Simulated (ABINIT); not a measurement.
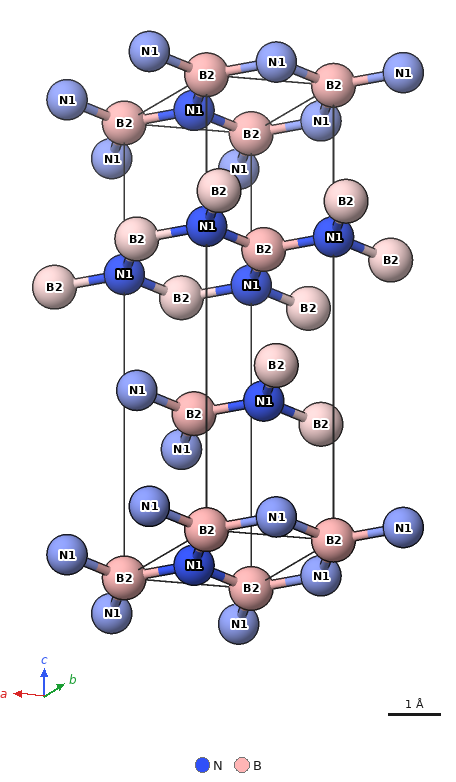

Figure 1. The structure as given in the input (ball-and-stick view of the cell 3 times as large as that of the calculation, set on its symmetry axes, seen at an oblique angle; neighbours outside the cell are drawn fainter; atoms are numbered from 1 in the order of the input).

Band-structure run, with input and output: BN (part 1 of 2)

System: BN (2 atoms in the cell).
Method: Kohn-Sham DFT of a periodic cell, TB-mBJ, JTH PAW LDA v2.0, no spin polarisation (ABINIT 10.8.3).

The structure derives from a Materials Project entry.

### The program's output
```
.Version 10.8.3 of ABINIT
 DATASET    1 : space group R3 m (#160); Bravais hR (rhombohedral)
================================================================================
 Values of the parameters that define the memory need for DATASET  1.
     intxc =       0    ionmov =       0      iscf =       7    lmnmax =       8
     lnmax =       4     mgfft =      36  mpssoang =       2    mqgrid =    3001
     natom =       2  nloc_mem =       2    nspden =       1   nspinor =       1
    nsppol =       1      nsym =       6    n1xccc =       1    ntypat =       2
    occopt =       3   xclevel =       2
       mpw =        1030          nfft =       46656          nkpt =         189
 PAW method is used; the additional fine FFT grid is defined by:
   mgfftf=        48    nfftf =    110592
================================================================================
================================================================================

 DATASET    2 : space group R3 m (#160); Bravais hR (rhombohedral)
================================================================================
 Values of the parameters that define the memory need for DATASET  2.
     intxc =       0    ionmov =       0      iscf =      -2    lmnmax =       8
     lnmax =       4     mgfft =      36  mpssoang =       2    mqgrid =    3001
     natom =       2  nloc_mem =       2    nspden =       1   nspinor =       1
    nsppol =       1      nsym =       6    n1xccc =       1    ntypat =       2
    occopt =       3   xclevel =       2
       mpw =        1028          nfft =       46656          nkpt =          21
 PAW method is used; the additional fine FFT grid is defined by:
   mgfftf=        48    nfftf =    110592
================================================================================
================================================================================

--------------------------------------------------------------------------------
------------- Echo of variables that govern the present computation ------------
--------------------------------------------------------------------------------
 -outvars: echo values of preprocessed input variables --------
            acell      6.9339716327E+00  6.9339716327E+00  6.9339716327E+00 Bohr
              amu      1.40067400E+01  1.08110000E+01
           diemix      3.00000000E-01
             ecut      3.10000000E+01 Hartree
           enunit           1
           getden1          0
           getden2          1
          getkden1          0
          getkden2          1
             iscf1          7
             iscf2         -2
              ixc     -208012
           jdtset        1    2
           kptopt1          1
           kptopt2         -2
         kptrlatt       12    0    0      0   12    0      0    0   12
          kptrlen1     5.67426605E+01
          kptrlen2     3.00000000E+01
            natom           2
            nband1          8
            nband2         14
           nbdbuf1          0
           nbdbuf2          4
           ndtset           2
           ndivsm1          0
           ndivsm2          8
            ngfft          36      36      36
          ngfftdg          48      48      48
             nkpt1        189
             nkpt2         21
            nstep         100
             nsym           6
           ntypat           2
           occopt           3
        optforces           0
        optstress           0
        pawecutdg      5.30000000E+01 Hartree
          pawovlp      3.0000000000E+01
         pawxcdev           0
        prtebands           0
           prteig1          0
           prteig2          1
          prtkden           1
           prtvol1          0
           prtvol2         -3
            prtwf           0
            rprim      3.4097017490E-01  1.9685922230E-01  9.1923108440E-01
                      -3.4097017490E-01  1.9685922230E-01  9.1923108440E-01
                       0.0000000000E+00 -3.9371844450E-01  9.1923108440E-01
           shiftk1     0.00000000E+00  0.00000000E+00  0.00000000E+00
           shiftk2     5.00000000E-01  5.00000000E-01  5.00000000E-01
          spgroup         160
           tolvrs1     1.00000000E-07
           tolvrs2     0.00000000E+00
           tolwfr1     0.00000000E+00
           tolwfr2     1.00000000E-11
           tsmear      1.83746611E-03 Hartree
            typat      1  2
          usekden           1
           useylm           1
           xangst      4.8395821273E-17  2.4482977075E-10  6.7516520402E+00
                       6.2736431123E-20  1.2064658497E-13  3.3270624956E-03
            xcart      9.1454847845E-17  4.6266121419E-10  1.2758773253E+01
                       1.1855467294E-19  2.2798900361E-13  6.2872369204E-03
             xred      6.6723820000E-01  6.6723820000E-01  6.6723820000E-01
                       3.2880000000E-04  3.2880000000E-04  3.2880000000E-04
            znucl        7.00000    5.00000

================================================================================

 chkinp: Checking input parameters for consistency, jdtset=   1.

 chkinp: Checking input parameters for consistency, jdtset=   2.

================================================================================
== DATASET  1 ==================================================================

--- !DatasetInfo
iteration_state: {dtset: 1, }
dimensions: {natom: 2, nkpt: 189, mband: 8, nsppol: 1, nspinor: 1, nspden: 1, mpw: 1030, }
cutoff_energies: {ecut:  31.0, pawecutdg:  53.0, }
electrons: {nelect:   8.00000000E+00, charge:   0.00000000E+00, occopt:   3.00000000E+00, tsmear:   1.83746611E-03, }
meta: {optdriver: 0, ionmov: 0, optcell: 0, iscf: 7, paral_kgb: 0, }
...

 Real(R)+Recip(G) space primitive vectors, cartesian coordinates (Bohr,Bohr^-1):
 R(1)=  2.3642775  1.3650163  6.3739223  G(1)=  0.2114811  0.1220987  0.0522964
 R(2)= -2.3642775  1.3650163  6.3739223  G(2)= -0.2114811  0.1220987  0.0522964
 R(3)=  0.0000000 -2.7300325  6.3739223  G(3)=  0.0000000 -0.2441973  0.0522964
 Unit cell volume ucvol=  1.2342249E+02 bohr^3
 Angles (23,13,12)=  3.98719868E+01  3.98719868E+01  3.98719868E+01 degrees

 Coarse grid specifications (used for wave-functions):

 getcut: wavevector=  0.0000  0.0000  0.0000  ngfft=  36  36  36
         ecut(hartree)=     31.000   => boxcut(ratio)=   2.07182

 Fine grid specifications (used for densities):

 getcut: wavevector=  0.0000  0.0000  0.0000  ngfft=  48  48  48
         ecut(hartree)=     53.000   => boxcut(ratio)=   2.11340

--- Pseudopotential description ------------------------------------------------
- pspini: atom type   1  psp file is ./N.LDA_PW-JTH.xml
 Pseudopotential format is: paw10
 basis_size (lnmax)=  4 (lmn_size=  8), orbitals=   0   0   1   1
 Spheres core radius: rc_sph= 1.20497474
 Shapefunction is SIN type: shapef(r)=[sin(pi*r/rshp)/(pi*r/rshp)]**2
 Radius for shape functions =  1.00243812
 Compensation charge density is not taken into account in XC energy/potential

- pspini: atom type   2  psp file is ./B.LDA_PW-JTH.xml
 Pseudopotential format is: paw10
 basis_size (lnmax)=  4 (lmn_size=  8), orbitals=   0   0   1   1
 Spheres core radius: rc_sph= 1.70616958
 Shapefunction is SIN type: shapef(r)=[sin(pi*r/rshp)/(pi*r/rshp)]**2
 Radius for shape functions =  1.40269776
 Compensation charge density is not taken into account in XC energy/potential

   5.65793895E+01                                ecore*ucvol(ha*bohr**3)
--------------------------------------------------------------------------------

================================================================================

--- !BeginCycle
iteration_state: {dtset: 1, }
solver: {iscf: 7, nstep: 100, nline: 4, wfoptalg: 10, }
tolerances: {tolvrs: 1.00E-07, }
...

     iter   Etot(hartree)      deltaE(h)  residm     vres2
 ETOT  1  -9.0577639160543    -9.058E+00 9.969E-02 5.558E+03
 ETOT  2  -9.1186353355085    -6.087E-02 3.239E-02 2.867E+03
 ETOT  3  -9.3434395857430    -2.248E-01 9.143E-03 4.197E+02
 ETOT  4  -9.3037796867984     3.966E-02 2.828E-03 2.746E+02
 ETOT  5  -9.3143679443339    -1.059E-02 1.150E-03 7.783E+01
 ETOT  6  -9.3070338907854     7.334E-03 1.402E-03 2.970E+01
 ETOT  7  -9.3165911852747    -9.557E-03 8.643E-04 1.179E+01
 ETOT  8  -9.3279466408796    -1.136E-02 8.382E-04 6.388E+00
 ETOT  9  -9.3293133149312    -1.367E-03 3.895E-04 3.143E+00
 ETOT 10  -9.3307437423813    -1.430E-03 3.334E-04 1.805E+00
 ETOT 11  -9.3310951475559    -3.514E-04 1.223E-04 9.354E-01
 ETOT 12  -9.3311432549965    -4.811E-05 1.712E-04 4.593E-01
 ETOT 13  -9.3314524826530    -3.092E-04 3.399E-05 2.516E-01
 ETOT 14  -9.3315128940213    -6.041E-05 9.130E-05 1.248E-01
 ETOT 15  -9.3316302531480    -1.174E-04 9.267E-06 6.549E-02
 ETOT 16  -9.3316371149471    -6.862E-06 4.414E-05 3.209E-02
 ETOT 17  -9.3316634706112    -2.636E-05 2.839E-06 1.650E-02
 ETOT 18  -9.3316609179675     2.553E-06 2.066E-05 8.025E-03
 ETOT 19  -9.3316607178574     2.001E-07 2.716E-06 3.922E-03
 ETOT 20  -9.3316796101997    -1.889E-05 9.485E-06 1.999E-03
 ETOT 21  -9.3316801419469    -5.317E-07 3.198E-06 9.836E-04
 ETOT 22  -9.3316771433094     2.999E-06 7.915E-06 4.739E-04
 ETOT 23  -9.3316724975931     4.646E-06 3.722E-06 2.178E-04
 ETOT 24  -9.3316712738469     1.224E-06 9.027E-06 1.054E-04
 ETOT 25  -9.3316733545456    -2.081E-06 4.293E-06 5.265E-05
 ETOT 26  -9.3316725989708     7.556E-07 1.025E-05 2.506E-05
 ETOT 27  -9.3316725926552     6.316E-09 4.904E-06 1.243E-05
 ETOT 28  -9.3316725771314     1.552E-08 1.156E-05 6.089E-06
 ETOT 29  -9.3316726088134    -3.168E-08 5.549E-06 2.934E-06
 ETOT 30  -9.3316725165683     9.225E-08 1.294E-05 1.415E-06
 ETOT 31  -9.3316724756194     4.095E-08 6.217E-06 6.997E-07
 ETOT 32  -9.3316727389853    -2.634E-07 1.437E-05 3.766E-07
 ETOT 33  -9.3316727873211    -4.834E-08 6.893E-06 1.911E-07
 ETOT 34  -9.3316726973114     9.001E-08 1.580E-05 9.306E-08

 At SCF step   34       vres2   =  9.31E-08 < tolvrs=  1.00E-07 =>converged.

Result for kinetic energy density :

--------------------------------------------------------------------------------
 Total kinetic energy density [Ha/Bohr^3]
)     Maximum=    2.3657E+00  at reduced coord.    0.6667    0.6667    0.6667
)     Minimum=    1.5405E-03  at reduced coord.    0.1875    0.1875    0.1667
   Integrated=    7.8200E+00
--------------------------------------------------------------------------------

--- !ResultsGS
iteration_state: {dtset: 1, }
comment   : Summary of ground state results
lattice_vectors:
- [  2.3642775,   1.3650163,   6.3739223, ]
- [ -2.3642775,   1.3650163,   6.3739223, ]
- [  0.0000000,  -2.7300325,   6.3739223, ]
lattice_lengths: [   6.93397,    6.93397,    6.93397, ]
lattice_angles: [ 39.872,  39.872,  39.872, ] # degrees, (23, 13, 12)
lattice_volume:   1.2342249E+02
convergence: {deltae:  9.001E-08, res2:  9.306E-08, residm:  1.580E-05, diffor:  0.000E+00, }
etotal    :  -9.33167270E+00
entropy   :   0.00000000E+00
fermie    :   1.75245213E-01
cartesian_stress_tensor: null
pressure_GPa: null
xred      :
- [  6.6724E-01,   6.6724E-01,   6.6724E-01,  N]
- [  3.2880E-04,   3.2880E-04,   3.2880E-04,  B]
cartesian_forces: null
force_length_stats: {min: null, max: null, mean: null, }
...

 Integrated electronic density in atomic spheres:
 ------------------------------------------------
 Atom  Sphere_radius  Integrated_density
    1        1.20497          2.75075481
    2        1.70617          2.18404848

================================================================================

 ----iterations are completed or convergence reached----

 Mean square residual over all n,k,spin=   10.546E-09; max=  15.799E-06
 reduced coordinates (array xred) for    2 atoms
       0.667238200000      0.667238200000      0.667238200000
       0.000328800000      0.000328800000      0.000328800000
 rms dE/dt=  0.0000E+00; max dE/dt=  0.0000E+00; dE/dt below (all hartree)
    1       0.000000000000      0.000000000000      0.000000000000
    2       0.000000000000      0.000000000000      0.000000000000

 cartesian coordinates (angstrom) at end:
    1      0.00000000000000     0.00000000024483     6.75165204020891
    2      0.00000000000000     0.00000000000012     0.00332706249555
 length scales=  6.933971632731  6.933971632731  6.933971632731 bohr
              =  3.669299766600  3.669299766600  3.669299766600 angstroms
 Fermi (or HOMO) energy (eV) =   4.76867   Average Vxc (eV)=  -8.15992
 Eigenvalues (   eV  ) for nkpt= 189  k points:
 kpt#   1, nband=  8, wtk=  0.00058, kpt=  0.0000  0.0000  0.0000 (reduced coord)
 -15.28064   -0.38752    1.61849    1.61849    9.94951   16.01886   16.01886   18.86865
 prteigrs : prtvol=0 or 1, do not print more k-points.

--- !EnergyTerms
iteration_state     : {dtset: 1, }
comment             : Components of total free energy in Hartree
kinetic             :  7.82001126074763E+00
hartree             :  4.38926956778243E+00
xc                  : -4.64934943855109E-01
Ewald energy        : -9.01038243132995E+00
psp_core            :  4.58420431637096E-01
local_psp           : -1.41291042262685E+01
PAW spherical_terms :  1.60504764397502E+00
internal            : -9.33167269731142E+00
'-kT*entropy'       : -2.65334354647910E-15
total_energy        : -9.33167269731143E+00
total_energy_eV     : -2.53927750087617E+02
...

--- !EnergyTermsDC
iteration_state     : {dtset: 1, }
comment             : '"Double-counting" decomposition of free energy'
band_energy         : -1.19313874930438E+00
Ewald energy        : -9.01038243132995E+00
psp_core            :  4.58420431637096E-01
xc_dc               : -4.32239005498685E-01
PAW spherical_terms :  8.45666423368108E-01
internal            : -9.33167333112781E+00
'-kT*entropy'       : -2.65334354647910E-15
total_energy_dc     : -9.33167333112781E+00
total_energy_dc_eV  : -2.53927767334639E+02
...

--- !EnergyTermsWithPAWCore
iteration_state     : {dtset: 1, }
comment             : 'Components of total free energy, including PAW core contributions'
Total energy        : -6.94832901104092E+01
Total energy DC     : -6.94832907442256E+01
Total energy (eV)   : -1.89073664483590E+03
Total energy DC (eV): -1.89073666208292E+03
...

================================================================================
== DATASET  2 ==================================================================

--- !DatasetInfo
iteration_state: {dtset: 2, }
dimensions: {natom: 2, nkpt: 21, mband: 14, nsppol: 1, nspinor: 1, nspden: 1, mpw: 1028, }
cutoff_energies: {ecut:  31.0, pawecutdg:  53.0, }
electrons: {nelect:   8.00000000E+00, charge:   0.00000000E+00, occopt:   3.00000000E+00, tsmear:   1.83746611E-03, }
meta: {optdriver: 0, ionmov: 0, optcell: 0, iscf: -2, paral_kgb: 0, }
...

 mkfilename : getden/=0, take file _DEN from output of DATASET   1.

 mkfilename : getkden/=0, take file _KDEN from output of DATASET   1.

 Real(R)+Recip(G) space primitive vectors, cartesian coordinates (Bohr,Bohr^-1):
 R(1)=  2.3642775  1.3650163  6.3739223  G(1)=  0.2114811  0.1220987  0.0522964
 R(2)= -2.3642775  1.3650163  6.3739223  G(2)= -0.2114811  0.1220987  0.0522964
 R(3)=  0.0000000 -2.7300325  6.3739223  G(3)=  0.0000000 -0.2441973  0.0522964
 Unit cell volume ucvol=  1.2342249E+02 bohr^3
 Angles (23,13,12)=  3.98719868E+01  3.98719868E+01  3.98719868E+01 degrees

 Coarse grid specifications (used for wave-functions):

 getcut: wavevector=  0.0000  0.0000  0.0000  ngfft=  36  36  36
         ecut(hartree)=     31.000   => boxcut(ratio)=   2.07182

 Fine grid specifications (used for densities):

 getcut: wavevector=  0.0000  0.0000  0.0000  ngfft=  48  48  48
         ecut(hartree)=     53.000   => boxcut(ratio)=   2.11340
```

The TB-mBJ band structure behind this (2 atoms in its input) took 11 min of wall time on one thread of Intel Xeon 6975P-C (Granite Rapids). Launch command: `abinit run.abi > log 2>&1`. The host was shared with other jobs.
